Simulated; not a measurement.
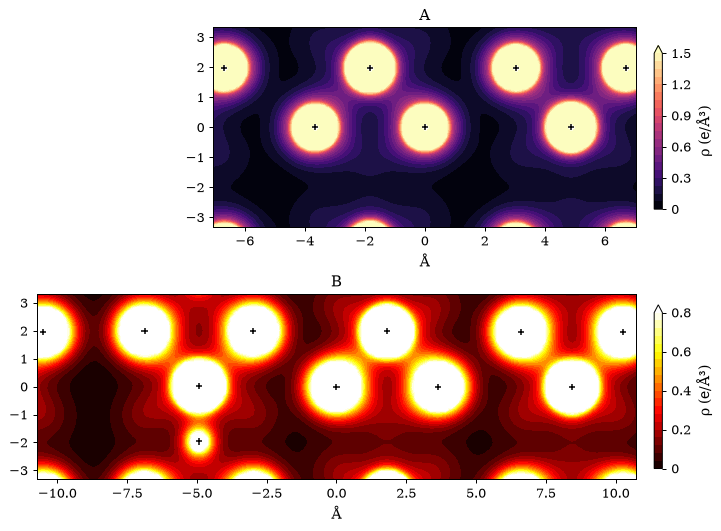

The valence electron density of 2 systems, each on a plane through atoms (crosses mark nuclei in the plane).

Computed with an electronic-structure code, DFT PBEsol+D3(BJ), scalar-relativistic, plane waves, PAW.

System 1: Te6Mo3H (distorted or defective cell), the (110) plane of the calculation cell. Computed without spin polarisation; PAW files of the earlier set (soft_1).

```xyz
10
Lattice="3.4334 0.0000 0.0000 -1.7167 2.9734 0.0000 0.0000 0.0000 20.7704" Properties=species:S:1:pos:R:3 pbc="T T T"
Te    0.0254    0.0147   18.9786
Te    0.0655    2.0201   12.1063
Te   -0.0047    1.9796    4.8295
Te    0.0609    2.0175   15.9957
Te   -0.0092    1.9770    8.4602
Te    0.0201    0.0116    1.8353
Mo    0.0619    0.0357   14.0560
Mo    1.7098    2.9695    6.6459
Mo    0.0227    1.9954    0.0201
H     1.7754    1.0250   14.0497
```

System 2: Te2W, the (110) plane of the conventional cell. Space group P6₃/mmc; a cell that goes back to a database of computed crystals (as listed there, or changed since), not necessarily the ambient phase; PAW files of the earlier set (soft_1).

```
Te W
1.0
     3.43664    0.00000    0.00000
    -1.71832    2.97622    0.00000
     0.00000    0.00000   13.39038
Te W
4 2
Direct
  0.33333 0.66667 0.88634
  0.66667 0.33333 0.11366
  0.66667 0.33333 0.38634
  0.33333 0.66667 0.61366
  0.33333 0.66667 0.25000
  0.66667 0.33333 0.75000
```

### Match each panel to its system.

Panel A is system 2, Te2W: the plane holds Te and W. Te–W (2.70 Å): the density is about 0.49 e/Å³ at the midpoint. Panel B is system 1, Te6Mo3H: the plane holds Te, Mo and H. Mo–H (1.98 Å): ρ is about 0.7 e/Å³ halfway.

Wall times: PBEsol+D3(BJ) cell relaxation (6 atoms), 34 s on 4 threads of Intel Xeon Platinum 8488C (Sapphire Rapids); PBEsol+D3(BJ) relaxation (10 atoms), 49 s on 4 threads of AMD EPYC 9R45 (Zen 5). Launch command: `dft run input.yaml --threads 4 --pin off --max-ram 8192MiB --backend cpu --events-out ev --progress --plain --runs-dir out`. Each time covers all that its run computed. The hosts were shared with other jobs. The program was a development build.
